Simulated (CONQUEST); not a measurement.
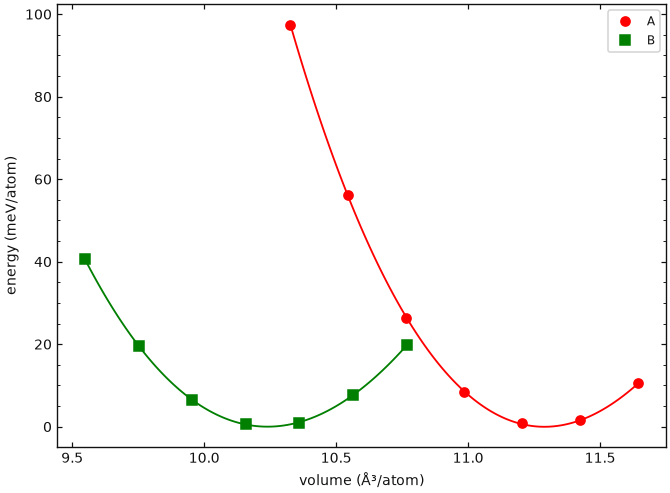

The figure compares two calculations of the energy against volume, each curve from its own zero. The first is for TiC, space group Fm-3m (No. 225).

The cell holds 4 atoms.

Method: DFT in numerical atomic orbitals with pseudopotentials, no spin polarisation; energies at scaled volumes of the given cell, shape and fractions fixed, counted from the fit's minimum, third-order Birch-Murnaghan fit (CONQUEST 1.3). Level: PBE.

- k mesh: 6×6×5
- occupations: Fermi–Dirac
- smearing width: 0.05 eV
- potentials: PseudoDojo NC PBE
- program settings: basis DZP, grid points 32,32,48

In the second, Ti is replaced by Ta on all its sites, which gives TaC in the same structure.

Q: Which of A and B is the second calculation, and what did the change do?

A: A. The equilibrium volume rises from 10.24 to 11.29 Å³/atom (+10 %) and the bulk modulus rises from 251 to 320 GPa (+27 %).

V0 and the bulk modulus come from third-order Birch–Murnaghan fits.

Cost: of two timed runs behind this (PBE equation of state), the shorter took 17 min of wall time and the longer 20 min, on one thread of Intel Xeon Platinum 8559C (Emerald Rapids) or Intel Xeon at 2.8 GHz (Skylake/Cascade Lake). The hosts were shared, so the times are rough.
